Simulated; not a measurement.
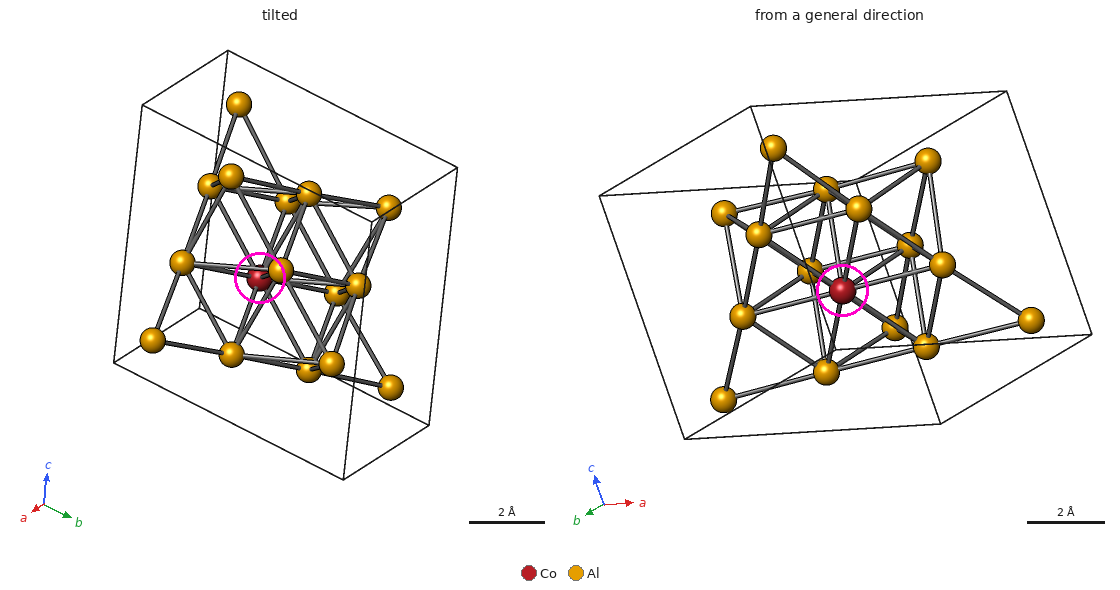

The figure gives a ball-and-stick picture of the atoms, viewed slightly off an axis and from a general direction. Lines trace the edges of the supercell. The host is Al, in a cell of 16 sites, and the cell is neutral. A ring marks the defect's site.

Describe the defect.

Cobalt on an aluminium site (a substitutional impurity). It is bonded to twelve Al in a cuboctahedral arrangement at about 2.8 Å.

The numbers come from an electronic-structure code, DFT PBE, scalar-relativistic, plane waves, PAW, using 420 eV cutoff, a 5×5×5 sampling of the Brillouin zone, Gaussian smearing of 0.1 eV, collinear spins.

Does the defect leave unpaired spin?

Yes, a net moment of 0.5 μB per cell in this solution, though bands are partly filled on the k-mesh, so it needn't be a moment of the defect.

The atoms were relaxed in the host's cell with DFT PBE, scalar-relativistic, plane waves, PAW.

Timing: the PBE relaxation behind this (16 atoms in its input) took 19 s of wall time on 4 threads of Arm Neoverse V2, with a peak memory of 0.81 GiB. The machine was shared, so the time is rough. The program was a development build.
